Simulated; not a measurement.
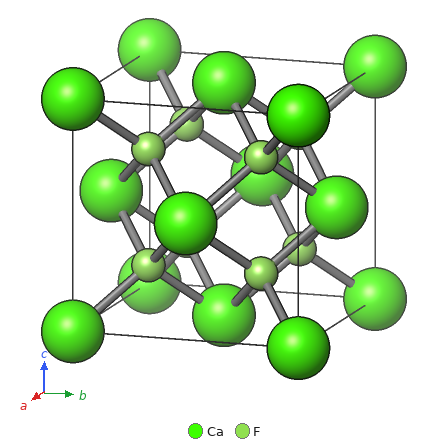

System: CaF₂, space group Fm-3m (No. 225). The picture shows the conventional cell.

Structure:
```xyz
3
Lattice="0.0000 2.5240 2.5240 2.5240 0.0000 2.5240 2.5240 2.5240 0.0000" Properties=species:S:1:pos:R:3 pbc="T T T"
Ca    0.0000    0.0000    0.0000
F     1.2620    1.2620    1.2620
F     3.7860    3.7860    3.7860
```

Method: infrared-active and silent optical phonons at the zone centre of an insulator with atoms at rest in the given cell, intensity summed over the level, zero macroscopic field, imaginary frequencies are negative; PAW. Level: PBEsol, no spin polarisation.

| setting | value |
| --- | --- |
| wave cutoff | 420 eV |
| k mesh | 8×8×8 |
| occupations | fixed |
| pressure | 30 GPa |

Describe the result: the infrared spectrum of the zone-centre phonons.

The strongest infrared line is at 403.3 cm⁻¹, the only infrared-active level.

| frequency (cm⁻¹) | degeneracy | infrared ((D/Å)²/amu) |
| --- | --- | --- |
| 403.3 | 3 | 21.1 |
| 443.0 | 3 | 0 |

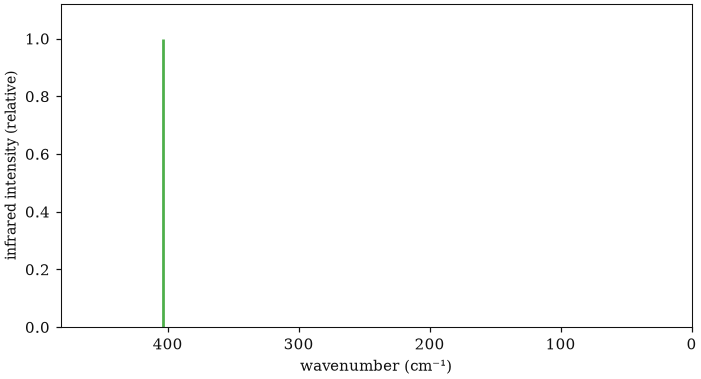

The spectrum is scaled to its strongest line. These are zero-field (TO) frequencies; inactive modes don't show.

Timing: the PBEsol phonon run behind this took 19 s of wall time on one thread of Arm Neoverse V2, with a peak memory of 0.46 GiB. Command: `dft run input.yaml --threads 1 --pin off --max-ram 3072MiB --backend cpu --events-out ev --progress --plain --runs-dir out`. The host was shared, and the program was a development build.
